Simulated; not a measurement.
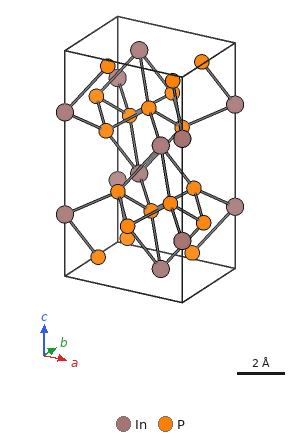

Normal modes of solid InP₃, space group R-3m (No. 166), at the zone centre. A ball-and-stick model of the conventional cell (3 times the calculation's cell), seen slightly off an axis. Lengths and directions refer to the drawn axes.

All numbers below come from an electronic-structure code, DFT PBEsol, scalar-relativistic, plane waves, PAW. (plane-wave cutoff 420 eV; k-point mesh 6 × 6 × 6; occupations fermi dirac; smearing width 0.15 eV; no spin polarisation)

The frequencies depend somewhat on the k-mesh and the smearing.

**List the optical modes.**

The calculation's cell holds 8 atoms, so there are 21 optical modes, in 14 levels. The optical modes span 4E_g + 3A₁g + 2A₂u + A₂g + 3E_u + A₁u. No level is unstable.

```json
{"level": "1", "symmetry": "E_g", "frequency (cm⁻¹)": "71", "activity": "Raman-active"}
{"level": "2", "symmetry": "A₁g", "frequency (cm⁻¹)": "79", "activity": "Raman-active"}
{"level": "3", "symmetry": "A₂u", "frequency (cm⁻¹)": "123", "activity": "infrared-active"}
{"level": "4", "symmetry": "A₂g", "frequency (cm⁻¹)": "129", "activity": "silent"}
{"level": "5", "symmetry": "E_u", "frequency (cm⁻¹)": "131", "activity": "infrared-active"}
{"level": "6", "symmetry": "E_g", "frequency (cm⁻¹)": "142", "activity": "Raman-active"}
{"level": "7", "symmetry": "E_g", "frequency (cm⁻¹)": "276", "activity": "Raman-active"}
{"level": "8", "symmetry": "E_u", "frequency (cm⁻¹)": "289", "activity": "infrared-active"}
{"level": "9", "symmetry": "A₁g", "frequency (cm⁻¹)": "314", "activity": "Raman-active"}
{"level": "10", "symmetry": "A₂u", "frequency (cm⁻¹)": "335", "activity": "infrared-active"}
{"level": "11", "symmetry": "A₁u", "frequency (cm⁻¹)": "389", "activity": "silent"}
{"level": "12", "symmetry": "E_u", "frequency (cm⁻¹)": "405", "activity": "infrared-active"}
{"level": "13", "symmetry": "E_g", "frequency (cm⁻¹)": "406", "activity": "Raman-active"}
{"level": "14", "symmetry": "A₁g", "frequency (cm⁻¹)": "409", "activity": "Raman-active"}
```

The crystal is a metal, so free carriers screen the infrared response.

The modes drawn as arrows (one member of each degenerate set), 6 of the levels:

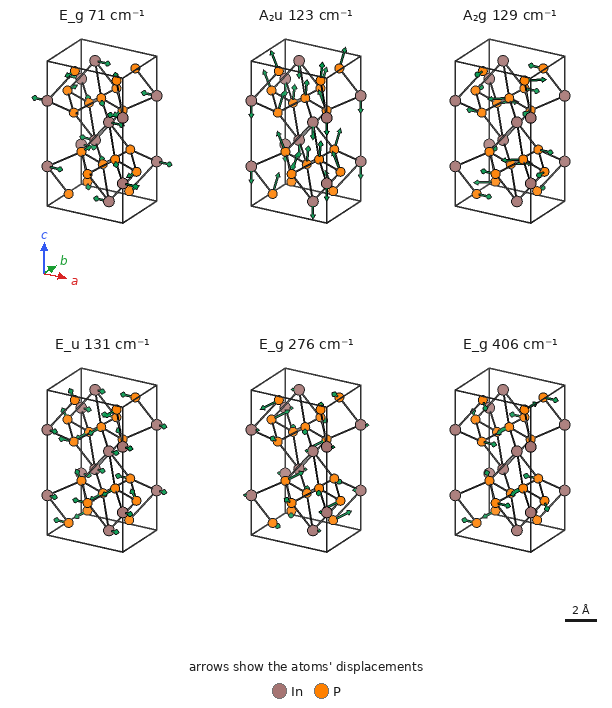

Time and hardware: the PBEsol phonon run behind this took 1.8 min (wall time) on 4 threads of Arm Neoverse V1, with a peak memory of 2.5 GiB. Launch command: `dft run input.yaml --threads 4 --pin off --max-ram 12288MiB --backend cpu --events-out ev --progress --plain --runs-dir out`. The host was shared, and the program was a development build.
